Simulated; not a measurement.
Given this structure:

```
CELL_PARAMETERS angstrom
3.88110 0.00000 0.00000
-1.94055 3.36113 0.00000
0.00000 0.00000 6.39383
ATOMIC_POSITIONS crystal
Ga 0.66667 0.33333 0.49995
Ga 0.33333 0.66667 0.99995
P 0.66667 0.33333 0.87405
P 0.33333 0.66667 0.37405
```

### What would you see if this were drawn?

The material is GaP. Space group: P6_3mc (No. 186). Lattice: primitive hexagonal. It belongs to the family called wurtzite. With Z = 2, the cell contains 2 Ga, 2 P. Ga is surrounded by four P in a tetrahedral arrangement at 2.38 to 2.39 Å. Each P is bonded to four Ga in a tetrahedral arrangement at 2.38 to 2.39 Å. The bonds build a three-dimensional framework.

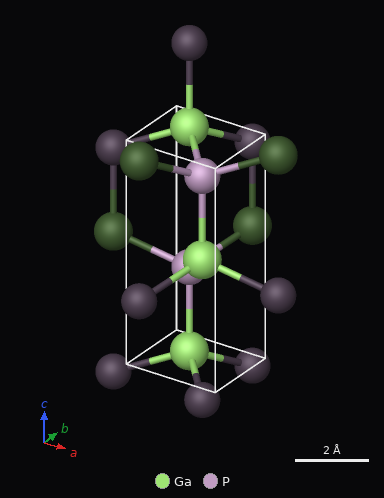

A ball-and-stick rendering, viewed slightly off an axis. The lines enclose the conventional unit cell; boundary atoms appear with their images. The bonded neighbours beyond the faces are included, in fainter colours. Colours: gallium green, phosphorus pink.

Its origin is a structure listed in the Materials Project. Earlier steps of the study may have refined or changed the cell and positions. The program was used for an electronic-structure calculation on it.

The PBE single point behind this (8 atoms in its input) took 9.7 s of wall time on one thread of AMD EPYC (Zen 3), with a peak memory of 0.38 GiB. The command was `dft run input.yaml --threads 1 --pin off --max-ram 2560MiB --backend cpu --events-out ev --progress --plain --runs-dir out`. The host was shared with other jobs. The program was a development build.
